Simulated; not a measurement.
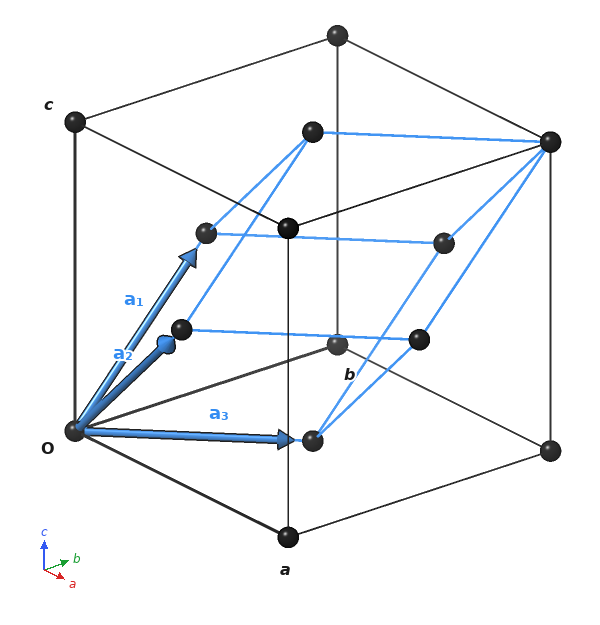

Crystal: HgSe, a calculation's input that goes back to an entry of the Crystallography Open Database (an earlier step may have relaxed or displaced it). The conventional cell (thin) and a primitive cell (coloured, vectors a₁, a₂, a₃), with the lattice points alone. Symmetry computed with spglib at a tolerance of 0.002 Å; standard conventional cell.

a = 6.260 Å, b = 6.260 Å, c = 6.260 Å, α = 90.00°, β = 90.00°, γ = 90.00°.

> What is the centring, and how are the primitive vectors built?

F, face-centred cubic, with lattice points at (0, 0, 0), (1/2, 1/2, 0), (1/2, 0, 1/2), (0, 1/2, 1/2). a₁ = 1/2 b + 1/2 c; a₂ = 1/2 a + 1/2 c; a₃ = 1/2 a + 1/2 b.

> Give the primitive cell's size and content.

Edges 4.427, 4.427, 4.427 Å; angles 60.00°, 60.00°, 60.00°; volume 61.34 Å³, 1/4 of the conventional cell; 2 of its 8 atoms.

The PBE single point behind this (4 atoms in its input) needed 8.6 s of wall time on one thread of AMD EPYC 9R45 (Zen 5), with a peak memory of 0.54 GiB. The host was shared with other jobs. The program was a development build.
